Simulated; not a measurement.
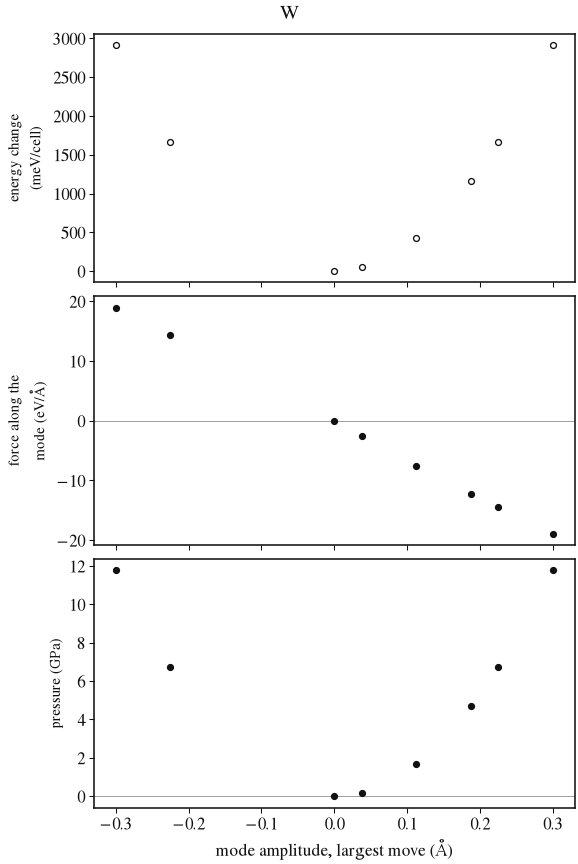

The figure shows the energy change, force along the mode and pressure against mode amplitude for W, space group Pm-3n (No. 223).

Structure:
```
CELL_PARAMETERS angstrom
5.03204 0.00000 0.00000
0.00000 5.03204 0.00000
0.00000 0.00000 5.03204
ATOMIC_POSITIONS crystal
W 0.00000 0.00000 0.00000
W 0.50000 0.50000 0.50000
W 0.00000 0.50000 0.25000
W 0.00000 0.50000 0.75000
W 0.25000 0.00000 0.50000
W 0.75000 0.00000 0.50000
W 0.50000 0.75000 0.00000
W 0.50000 0.25000 0.00000
```

Displacement pattern for amplitude 1 (x, y, z for each atom, in the order of the cell):
```csv
atom,x,y,z
W1,0.71,0.71,0.00
W2,0.71,0.71,0.00
W3,-0.31,-0.31,0.00
W4,-0.31,-0.31,0.00
W5,-0.09,-0.31,0.00
W6,-0.09,-0.31,0.00
W7,-0.31,-0.09,0.00
W8,-0.31,-0.09,0.00
```

Computed with an electronic-structure code: a normal mode of the cell frozen into a crystal at growing amplitude, by plane-wave density functional theory with PAW datasets, free energies less that of the undisturbed cell, pressure positive in compression; scalar-relativistic. Level: PBEsol, no spin polarisation.

```
       setting                   value
   wave cutoff                  420 eV
        k mesh                   8×8×8
   occupations                Gaussian
smearing width                 0.15 eV
       k shift  (0, 0, 0) (mesh steps)
         start                 relaxed
```

The points at mode amplitude −0.225, −0.075, 0.15 and 0.3 follow from computed ones by symmetry.

The points at mode amplitude −0.1500 Å, −0.0750 Å, 0.0750 Å, 0.1500 Å and 0.2625 Å are left out of the plot. What values does the calculation give there?

| mode amplitude, largest move (Å) | energy change (meV/cell) | force along the mode (eV/Å) | pressure (GPa) |
| --- | --- | --- | --- |
| −0.1500 | 751.2 | 9.9 | 3.0 |
| −0.0750 | 189.0 | 5.0 | 0.7 |
| 0.0750 | 189.0 | −5.0 | 0.7 |
| 0.1500 | 751.2 | −9.9 | 3.0 |
| 0.2625 | 2247.9 | −16.6 | 9.1 |

Time and hardware: 9 of the runs behind this (PBEsol single point; inputs of 8 atoms) took 14 to 49 s of wall time each (median 46 s), on 2 threads of Arm Neoverse V2 or Intel Xeon at 2.5 GHz (Skylake/Cascade Lake). Launch command: `dft run input.yaml --threads 2 --pin off --max-ram 5120MiB --backend cpu --events-out ev --progress --plain --runs-dir out`. The hosts were shared, and the program was a development build.
